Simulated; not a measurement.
Input file:

```
crystal:
  lattice:
    - [5.7070863106, 0.0, 0.0]
    - [-2.8535431553, 4.9424817266, 0.0]
    - [0.0, 0.0, 34.2605580927]
  atoms:
    - { symbol: Al, position: [0.1666666667, 0.3333333333, 0.1167523305] }
    - { symbol: Al, position: [0.1666666667, 0.8333333333, 0.1167523305] }
    - { symbol: Al, position: [0.6666666667, 0.3333333333, 0.1167523305] }
    - { symbol: Al, position: [0.6666666667, 0.8333333333, 0.1167523305] }
    - { symbol: Al, position: [0.0, 0.0, 0.1852090274] }
    - { symbol: Al, position: [0.0, 0.5, 0.1852090274] }
    - { symbol: Al, position: [0.5, 0.0, 0.1852090274] }
    - { symbol: Al, position: [0.5, 0.5, 0.1852090274] }
    - { symbol: Al, position: [0.3333333333, 0.1666666667, 0.2536657244] }
    - { symbol: Al, position: [0.3333333333, 0.6666666667, 0.2536657244] }
    - { symbol: Al, position: [0.8333333333, 0.1666666667, 0.2536657244] }
    - { symbol: Al, position: [0.8333333333, 0.6666666667, 0.2536657244] }
    - { symbol: Al, position: [0.0, 0.0, 0.3221224214] }
    - { symbol: Al, position: [0.0, 0.5, 0.3221224214] }
    - { symbol: Al, position: [0.5, 0.0, 0.3221224214] }
    - { symbol: Al, position: [0.5, 0.5, 0.3221224214] }
    - { symbol: Al, position: [0.1666666667, 0.3333333333, 0.3899858423] }
    - { symbol: Al, position: [0.1666666667, 0.8333333333, 0.3899858423] }
    - { symbol: Al, position: [0.6666666667, 0.3333333333, 0.3899858423] }
    - { symbol: Al, position: [0.6666666667, 0.8333333333, 0.3899858423] }
    - { symbol: Al, position: [0.0, 0.0, 0.457816858] }
    - { symbol: Al, position: [0.0, 0.5, 0.457816858] }
    - { symbol: Al, position: [0.5, 0.0, 0.457816858] }
    - { symbol: Al, position: [0.5, 0.5, 0.457816858] }
    - { symbol: Al, position: [0.3333333333, 0.1666666667, 0.5268325045] }
    - { symbol: Al, position: [0.3333333333, 0.6666666667, 0.5268325045] }
    - { symbol: Al, position: [0.8333333333, 0.1666666667, 0.5268325045] }
    - { symbol: Al, position: [0.8333333333, 0.6666666667, 0.5268325045] }
    - { symbol: Al, position: [0.0, 0.0, 0.595090173] }
    - { symbol: Al, position: [0.0, 0.5, 0.595090173] }
    - { symbol: Al, position: [0.5, 0.0, 0.595090173] }
    - { symbol: Al, position: [0.5, 0.5, 0.595090173] }
    - { symbol: Al, position: [0.1666666667, 0.3333333333, 0.6643370499] }
    - { symbol: Al, position: [0.1666666667, 0.8333333333, 0.6643370499] }
    - { symbol: Al, position: [0.6666666667, 0.3333333333, 0.6643370499] }
    - { symbol: Al, position: [0.6666666667, 0.8333333333, 0.6643370499] }
basis:
  ecutwfc: 420
kpoints:
  mp_grid: { grid: [6, 6, 1] }
hamiltonian:
  xc: pbe
  pseudopotentials: { kind: paw, paw: { folder: soft_1 } }
scf:
  occupations: { method: gaussian, width: 0.1 }
output:
  forces: true
  eigenvalues: true
  write_density: true
  write_potential: true
  elf: true
  volumetric_format: npy
efield:
  axis: 3
  dipole_correction: true
  ramp_width: 0.04
```

Command:

```sh
dft run input.yaml --threads 4 --pin off --max-ram 12288MiB --backend cpu --events-out ev --progress --plain --runs-dir out
```

PAW files of the earlier set (soft_1).

All numbers below come from DFT PBE, scalar-relativistic, plane waves, PAW.

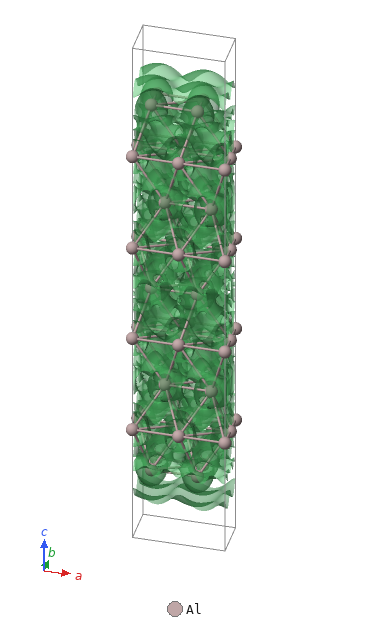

Al (slab). Isosurface of the ELF at 0.55 (green), seen at an oblique angle. Core shells and regions of very low density are left out. Sticks mark near contacts.

Question: Describe the localisation domains.

Answer: The surface consists of sheets that run through the cell in two directions, counted in one cell of 36 atoms. Counts are for one cell; the picture repeats the cell along the surface. There are no localised bonds or lone pairs at this value.

Values along some short contacts:
Al–Al (2.85 Å): the ELF peaks at about 0.65 between the atoms.

Question: Does the calculation make it a metal, or give it a gap?

Answer: It is metallic or semimetallic at this level of theory: no gap opens.

Cost: a run of the PBE single point behind this (36 atoms in its input) needed 28 s of wall time on 4 threads of Arm Neoverse V1, with a peak memory of 2 GiB. The host was shared, and the program was a development build.
